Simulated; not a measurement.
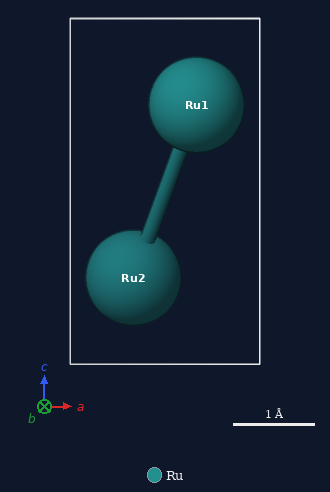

Figure 1. The structure of run 1 (ball-and-stick view of the cell of the calculation, along the b axis; atoms are numbered from 1 in the order of the input). Near neighbours in the crystal (not all of them lie inside the picture): Ru has 12 Ru at 2.65 to 2.71 Å.

**Two runs on Ru**

System: Ru (P6₃/mmc, 2 atoms in the cell).
Method of run 1: Kohn-Sham DFT of a periodic cell, PBE with D3(BJ), built-in PAW, no spin polarisation.

The structure derives from an entry of the Crystallography Open Database. Text and figures count atoms from 1; the logs count them from 0 in places.

**Input, run 1**
```yaml
crystal:
  lattice:
    - [2.7058, 0.0, 0.0]
    - [-1.3529, 2.3432915376, 0.0]
    - [0.0, 0.0, 4.2819]
  atoms:
    - { symbol: Ru, position: [0.6666666667, 0.3333333333, 0.75] }
    - { symbol: Ru, position: [0.3333333333, 0.6666666667, 0.25] }
hamiltonian:
  xc: pbe
  pseudopotentials: { kind: paw }
  dispersion: d3bj
kpoints:
  mp_grid: { grid: [11, 11, 6] }
scf:
  occupations: { method: fermi_dirac, width: 0.05 }
output:
  forces: true
  stress: true
relax:
  f_tol: 0.01
  max_steps: 40
  cell: { stress_tol: 0.05 }
```

Command:
```bash
dft run input.yaml --threads 2 --pin off --max-ram 5632MiB --backend cpu --events-out ev --progress --plain --runs-dir out
```

Hardware: 2 threads of Intel Xeon @ 2.50GHz (Skylake/Cascade Lake), 189 GiB of memory available, shared host.

**Output, shortened to warnings, some set-up lines, iterations and results (run 1)**
```
Basis set: ecut = 420 eV, 537 PW (Γ), exchange–correlation on 40×40×60 points (8 copies of the dense FFT grid, shifted against one another)
Symmetry: 24 space group operations
k-points: 64 of 726
Initial density: superposition of atomic densities (neutral atoms: chi_scale 0, normalization atom), corrected by the library's trained network
[...]
SCF iter   1: F=—  HF=-11758.613540 eV  |F-HF|=—  |Δ(HF+E_count)|=         —  Δρ=6.49e-3  dr2=2.28e-3  ethr=1.77e-3  ⟨swp⟩=5.1  Hψ=5051  notcnv=0
SCF iter   2: F=—  HF=-11758.616124 eV  |F-HF|=—  |Δ(HF+E_count)|=   2.58e-3  Δρ=3.83e-3  dr2=8.32e-4  ethr=7.11e-6  ⟨swp⟩=2.0  Hψ=2798  notcnv=0
SCF iter   3: F=—  HF=-11758.617222 eV  |F-HF|=—  |Δ(HF+E_count)|=   1.10e-3  Δρ=2.61e-4  dr2=3.04e-6  ethr=2.60e-6  ⟨swp⟩=2.1  Hψ=1754  notcnv=0
SCF iter   4: F=—  HF=-11758.617188 eV  |F-HF|=—  |Δ(HF+E_count)|=   3.38e-5  Δρ=1.06e-4  dr2=5.18e-7  ethr=9.51e-9  ⟨swp⟩=2.0  Hψ=2304  notcnv=0
SCF iter   5: F=—  HF=-11758.617189 eV  |F-HF|=—  |Δ(HF+E_count)|=   8.60e-7  Δρ=2.31e-5  dr2=1.08e-7  ethr=1.62e-9  ⟨swp⟩=2.0  Hψ=2292  notcnv=0
[... 32 lines ...]
SCF iter   6: F=-11758.619691 eV  HF=-11758.619691 eV  |F-HF|=1.82e-12  |Δ(HF+E_count)|=  5.46e-12  Δρ=9.17e-9  dr2=6.50e-15  ethr=1.00e-12  ⟨swp⟩=1.0  Hψ=1280  notcnv=0
SCF iter   7: F=-11758.619691 eV  HF=-11758.619691 eV  |F-HF|=0.00e0  |Δ(HF+E_count)|=  3.64e-12  Δρ=3.01e-9  dr2=6.27e-16  ethr=1.00e-12  ⟨swp⟩=1.0  Hψ=1280  notcnv=0
SCF iter   8: F=-11758.619691 eV  HF=-11758.619691 eV  |F-HF|=5.46e-12  |Δ(HF+E_count)|=  1.82e-12  Δρ=2.60e-10  dr2=1.12e-17  ethr=1.00e-12  ⟨swp⟩=2.0  Hψ=3744  notcnv=0
SCF 5 converged in 8 iterations: F = -11758.619691 eV  dr2 = 1.12e-17
relax step   5: F+E_penalty+E_count = -11758.61969139 eV  Δ(F+E_penalty+E_count) = +1.228e-4 eV  max|allowed force component| = 7.170e-17 eV/Å  Δτ_max = 0.0000 Å  P = +0.008 …
basis re-selected at this cell: Δ(F+E_penalty+E_count) = +1.228e-4 eV, ΔP = +0.007 GPa vs the last step (what re-selecting the basis moved, of the pressure what is left beyond the Pulay correction that the steps carried, after the strain that the cell walked since its last selection, with what the …
SCF converged after 8 iterations
Free energy (F): -11758.619691 eV
Harris-Foulkes:  -11758.619691 eV  (|F-HF|=5.46e-12)
Internal energy: -11758.603118 eV  (E = F + TS)
E sigma→0 (E₀):  -11758.611405 eV
Entropy (-TS):   -0.016574 eV (-8.287 meV/atom)
Fermi energy:    23.736183 eV
--- Per-component energies (eV) ---
  E_band       = -97.964898
  E_kinetic    = 1029.728884
  E_local      = -2495.354221  (includes V_loc(G=0)·N_el)
  E_nonlocal   = 685.990700
  E_hartree    = 802.138960
  E_xc         = -381.751494
  E_vxc        = -479.350139  (∫ρ·V_xc dr)
  E_paw        = -6921.434986  (= ΣΔE_a)
  E_vpaw       = -443.257639  (= ΣTr[D̂ρ^β])
  E_aug_tail   = -0.000403  (compensation charges beyond the density's cutoff)
  E_ewald      = -4476.659376
  E_disp       = -1.261182  (pairwise vdW)
  E_smearing   = -0.016574  (= −TS)
  E_closure    = 0.000000  (closes the sum)
  Σ components = -11758.619691   (vs F -11758.619691, Δ=0.00e0)
--- Forces (eV/Å), atoms counted from 1 ---
  atom   1  Ru     0.00000000    -0.00000000     0.00000000
  atom   2  Ru     0.00000000     0.00000000    -0.00000000
  max |Σ_I F_I| component: 9.25e-18 eV/Å
--- Stress (GPa, compression-positive) ---
        0.009124       0.000000       0.000000
        0.000000       0.009124       0.000000
        0.000000       0.000000       0.007127
  P = ⅓ Tr σ = 0.0085 GPa (0.085 kbar)
--- Relaxed structure (4 steps of the walk, 3 accepted, 1 SCFs on fresh bases) ---
  F+E_penalty+E_count = -11758.61969139 eV   max|allowed force component| = 7.170e-17 eV/Å   (the final SCF, on the basis selected at the relaxed cell)
  cell:  # Å, volume = 26.8918 Å³
    - [2.6970150745316714, 0.0, -3.4677410648299495e-34]
    - [-1.3485075372658357, 2.3356835689340087, -2.716950998660335e-19]
    - [-5.487663709575143e-34, -4.964688471148754e-19, 4.268971289080707]
  atoms:
    - { symbol: Ru, position: [0.6666666666666665, 0.3333333333333333, 0.7499999999999999] }
    - { symbol: Ru, position: [0.3333333333333333, 0.6666666666666666, 0.24999999999999997] }
```

Run 2 used a changed input.

**The two runs side by side**

| quantity | run 1 | run 2 |
| --- | --- | --- |
| outcome | converged | converged |
| free energy per atom (eV) | −5879.3098 | −5879.2098 |
| energy per atom, smearing taken to zero (eV) | −5879.3057 | −5879.2056 |
| pressure (GPa) | 0.01 | −0.01 |
| volume per atom (Å³) | 13.45 | 13.52 |
| largest force (eV/Å) | 0.000 | 0.000 |
| SCF iterations | 32 | 26 |
| irreducible k-points | 64 | 64 |
| wall time (shared host) | 9 s | 9.3 s |

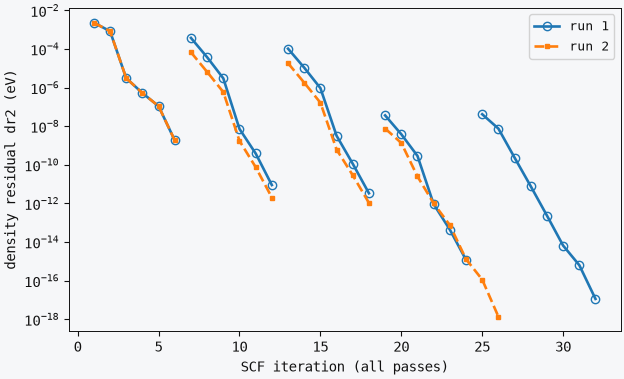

Figure 2. Convergence of the two runs: density residual dr2 against the SCF iteration. A break in a curve parts two SCF passes. Run 1 takes 32 iterations in all, and run 2 takes 26.

Which change of the input explains these differences?

The change (lines with − go, lines with + come):
```diff
-  dispersion: d3bj
+  dispersion: d4
```

The total energies belong to different models, so their difference says nothing on which is more stable or more accurate. The volume per atom goes from 13.45 to 13.52 Å³. The SCF takes 26 iterations over all geometry steps against 32.

**Output, shortened to warnings, some set-up lines, iterations and results (run 2)**
```
Basis set: ecut = 420 eV, 537 PW (Γ), exchange–correlation on 40×40×60 points (8 copies of the dense FFT grid, shifted against one another)
Symmetry: 24 space group operations
k-points: 64 of 726
Initial density: superposition of atomic densities (neutral atoms: chi_scale 0, normalization atom), corrected by the library's trained network
[...]
SCF iter   1: F=—  HF=-11758.415549 eV  |F-HF|=—  |Δ(HF+E_count)|=         —  Δρ=6.49e-3  dr2=2.28e-3  ethr=1.77e-3  ⟨swp⟩=5.1  Hψ=5051  notcnv=0
SCF iter   2: F=—  HF=-11758.418134 eV  |F-HF|=—  |Δ(HF+E_count)|=   2.58e-3  Δρ=3.83e-3  dr2=8.32e-4  ethr=7.11e-6  ⟨swp⟩=2.0  Hψ=2798  notcnv=0
SCF iter   3: F=—  HF=-11758.419231 eV  |F-HF|=—  |Δ(HF+E_count)|=   1.10e-3  Δρ=2.61e-4  dr2=3.04e-6  ethr=2.60e-6  ⟨swp⟩=2.1  Hψ=1754  notcnv=0
SCF iter   4: F=—  HF=-11758.419197 eV  |F-HF|=—  |Δ(HF+E_count)|=   3.38e-5  Δρ=1.06e-4  dr2=5.18e-7  ethr=9.51e-9  ⟨swp⟩=2.0  Hψ=2304  notcnv=0
SCF iter   5: F=—  HF=-11758.419198 eV  |F-HF|=—  |Δ(HF+E_count)|=   8.60e-7  Δρ=2.31e-5  dr2=1.08e-7  ethr=1.62e-9  ⟨swp⟩=2.0  Hψ=2292  notcnv=0
[... 24 lines ...]
SCF iter   6: F=-11758.419615 eV  HF=-11758.419615 eV  |F-HF|=0.00e0  |Δ(HF+E_count)|=    0.00e0  Δρ=4.49e-9  dr2=1.28e-15  ethr=1.00e-12  ⟨swp⟩=1.0  Hψ=1280  notcnv=0
SCF iter   7: F=-11758.419615 eV  HF=-11758.419615 eV  |F-HF|=3.64e-12  |Δ(HF+E_count)|=  3.64e-12  Δρ=1.02e-9  dr2=1.12e-16  ethr=1.00e-12  ⟨swp⟩=1.0  Hψ=1280  notcnv=0
SCF iter   8: F=-11758.419615 eV  HF=-11758.419615 eV  |F-HF|=1.82e-12  |Δ(HF+E_count)|=  3.64e-12  Δρ=1.83e-10  dr2=1.35e-18  ethr=1.00e-12  ⟨swp⟩=2.0  Hψ=3562  notcnv=0
SCF 4 converged in 8 iterations: F = -11758.419615 eV  dr2 = 1.35e-18
relax step   4: F+E_penalty+E_count = -11758.41961520 eV  Δ(F+E_penalty+E_count) = +5.079e-5 eV  max|allowed force component| = 8.327e-17 eV/Å  Δτ_max = 0.0000 Å  P = -0.007 …
basis re-selected at this cell: Δ(F+E_penalty+E_count) = +5.079e-5 eV, ΔP = +0.003 GPa vs the last step (what re-selecting the basis moved, of the pressure what is left beyond the Pulay correction that the steps carried, after the strain that the cell walked since its last selection, with what the …
SCF converged after 8 iterations
Free energy (F): -11758.419615 eV
Harris-Foulkes:  -11758.419615 eV  (|F-HF|=1.82e-12)
Internal energy: -11758.402902 eV  (E = F + TS)
E sigma→0 (E₀):  -11758.411259 eV
Entropy (-TS):   -0.016713 eV (-8.357 meV/atom)
Fermi energy:    23.572093 eV
--- Per-component energies (eV) ---
  E_band       = -102.698469
  E_kinetic    = 1029.226779
  E_local      = -2507.135226  (includes V_loc(G=0)·N_el)
  E_nonlocal   = 685.943585
  E_hartree    = 805.790614
  E_xc         = -381.570537
  E_vxc        = -479.103901  (∫ρ·V_xc dr)
  E_paw        = -6921.399470  (= ΣΔE_a)
  E_vpaw       = -443.210536  (= ΣTr[D̂ρ^β])
  E_aug_tail   = -0.000396  (compensation charges beyond the density's cutoff)
  E_ewald      = -4468.203675
  E_disp       = -1.054575  (pairwise vdW)
  E_smearing   = -0.016713  (= −TS)
  E_closure    = 0.000000  (closes the sum)
  Σ components = -11758.419615   (vs F -11758.419615, Δ=0.00e0)
--- Forces (eV/Å), atoms counted from 1 ---
  atom   1  Ru     0.00000000     0.00000000     0.00000000
  atom   2  Ru    -0.00000000    -0.00000000     0.00000000
  max |Σ_I F_I| component: 0.00e0 eV/Å
--- Stress (GPa, compression-positive) ---
       -0.003694      -0.000000       0.000000
       -0.000000      -0.003694      -0.000000
        0.000000      -0.000000      -0.013705
  P = ⅓ Tr σ = -0.0070 GPa (-0.070 kbar)
--- Relaxed structure (3 steps of the walk, 2 accepted, 1 SCFs on fresh bases) ---
  F+E_penalty+E_count = -11758.41961520 eV   max|allowed force component| = 8.327e-17 eV/Å   (the final SCF, on the basis selected at the relaxed cell)
  cell:  # Å, volume = 27.0446 Å³
    - [2.7023620700439355, -4.6236547531066e-34, 0.0]
    - [-1.3511810350219677, 2.340314202881551, -1.1231247141194598e-19]
    - [0.0, -2.0522874069501007e-19, 4.276249271019122]
  atoms:
    - { symbol: Ru, position: [0.6666666666666666, 0.3333333333333333, 0.7500000000000001] }
    - { symbol: Ru, position: [0.3333333333333333, 0.6666666666666666, 0.25000000000000006] }
```
